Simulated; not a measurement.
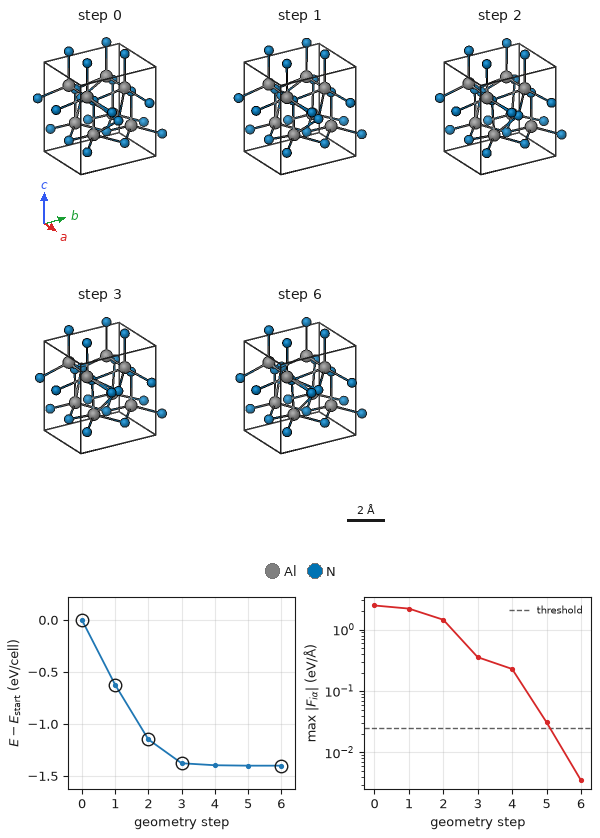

Frames of a relaxation of a defect cell of composition Al$_{8}$N$_{9}$ (coarse preliminary run), marked on the history of the run. Style: ball-and-stick. Shown: the cell of the calculation, reduced to other axes (origin shifted), slightly off an axis. Lengths and directions refer to the drawn axes.

Case: N interstitial, charge +0, atoms relaxed at the host's cell.

These are results of DFT PBE, scalar-relativistic, plane waves, PAW, not measurements.

Input file:
```yaml
crystal:
  lattice:
    - [0.0, 0.0, 5.0180433219]
    - [-3.1302084199, -5.4216800216, 0.0]
    - [6.2604168399, 0.0, 0.0]
  atoms:
    - { symbol: Al, position: [0.4992342259, 0.3333333333, 0.1666666667], spin: 0.1 }
    - { symbol: Al, position: [0.4992342259, 0.3333333333, 0.6666666667] }
    - { symbol: Al, position: [0.4992342259, 0.8333333333, 0.1666666667], spin: 0.1 }
    - { symbol: Al, position: [0.4992342259, 0.8333333333, 0.6666666667], spin: 0.1 }
    - { symbol: Al, position: [0.9992342259, 0.1666666667, 0.8333333333], spin: 0.1 }
    - { symbol: Al, position: [0.9992342259, 0.1666666667, 0.3333333333], spin: 0.1 }
    - { symbol: Al, position: [0.9992342259, 0.6666666667, 0.8333333333], spin: 0.1 }
    - { symbol: Al, position: [0.9992342259, 0.6666666667, 0.3333333333] }
    - { symbol: "N", position: [0.8807657741, 0.3333333333, 0.1666666667] }
    - { symbol: "N", position: [0.8807657741, 0.3333333333, 0.6666666667] }
    - { symbol: "N", position: [0.8807657741, 0.8333333333, 0.1666666667] }
    - { symbol: "N", position: [0.8807657741, 0.8333333333, 0.6666666667] }
    - { symbol: "N", position: [0.3807657741, 0.1666666667, 0.8333333333], spin: 0.1 }
    - { symbol: "N", position: [0.3807657741, 0.1666666667, 0.3333333333], spin: 0.1 }
    - { symbol: "N", position: [0.3807657741, 0.6666666667, 0.8333333333], spin: 0.1 }
    - { symbol: "N", position: [0.3807657741, 0.6666666667, 0.3333333333] }
    - { symbol: "N", position: [0.2083333333, 0.0, 0.0], spin: 0.1 }
  host:
    lattice:
      - [3.1302084199, 0.0, 0.0]
      - [-1.56510421, 2.7108400108, 0.0]
      - [0.0, 0.0, 5.0180433219]
    atoms:
      - { symbol: Al, position: [0.6666666667, 0.3333333333, 0.4992342259] }
      - { symbol: Al, position: [0.3333333333, 0.6666666667, 0.9992342259] }
      - { symbol: "N", position: [0.6666666667, 0.3333333333, 0.8807657741] }
      - { symbol: "N", position: [0.3333333333, 0.6666666667, 0.3807657741] }
basis:
  ecutwfc: 420
  xc_grid: 2
kpoints:
  mp_grid: { grid: [1, 1, 1], shift: [0.0, 0.0, 0.0] }
hamiltonian:
  xc: pbe
scf:
  occupations: { method: gaussian, width: 0.01 }
output:
  forces: true
  stress: false
  eigenvalues: true
  populations: true
  charged_corrections:
    defect_position: [0.20833333, 0.0, 0.0]
    epsilon: [[8.2944, 0.0, 0.0], [0.0, 8.2944, 0.0], [0.0, 0.0, 9.8365]]
magnetization:
  spin_polarized: true
relax:
  adjacent_minimum: "off"
  f_tol: 0.025
  max_steps: 45
```

Command:
```bash
dft run input.yaml --threads 4 --pin off --max-ram 10240MiB --backend cpu --events-out ev --progress --plain --runs-dir out
```

### Describe the path.

The energy falls by 1.400 eV per cell of the calculation in 6 geometry steps. The largest force component goes from 2.5 to 0.0035 eV/Å. N17 moves most: 0.55 Å along +c. Largest moves by element: N 0.55 Å, Al 0.12 Å. The lattice vectors keep their values. Among the contacts that change: Al5–N17 2.090 → 2.425 Å, Al1–N17 2.323 → 2.013 Å, Al2–N10 1.915 → 1.811 Å, Al1–N13 1.902 → 1.982 Å. Bond angles that change, for instance: Al1–N17–Al3 84.7° → 103.1°, N11–Al3–N17 128.9° → 115.3°, N16–Al3–N17 122.9° → 135.8°. From step 0 to 1: N17 moves most (0.10 Å), energy −0.623 eV per cell of the calculation. From step 1 to 2: N17 moves most (0.20 Å), energy −0.525 eV per cell of the calculation. From step 2 to 3: N17 moves most (0.20 Å), energy −0.229 eV per cell of the calculation. From step 3 to 6: N17 moves most (0.06 Å), energy −23.4 meV per cell of the calculation.

```tsv
step	E − E(0), meV/atom	largest force component, eV/Å
0	0.00	2.4686
1	-36.65	2.1971
2	-67.51	1.4471
3	-80.98	0.3555
4	-82.11	0.2288
5	-82.35	0.0311
6	-82.36	0.0035
```

Limits of the set-up: the k-point mesh may be coarse for a cell with partly filled bands; the periodic images lie only 5.0 Å apart, so the values are limited by the cell's size.

The PBE relaxation behind this (17 atoms in its input) needed 4.8 s of wall time on 4 threads of Arm Neoverse V2, with a peak memory of 0.2 GiB. The machine was shared, and the program was a development build.
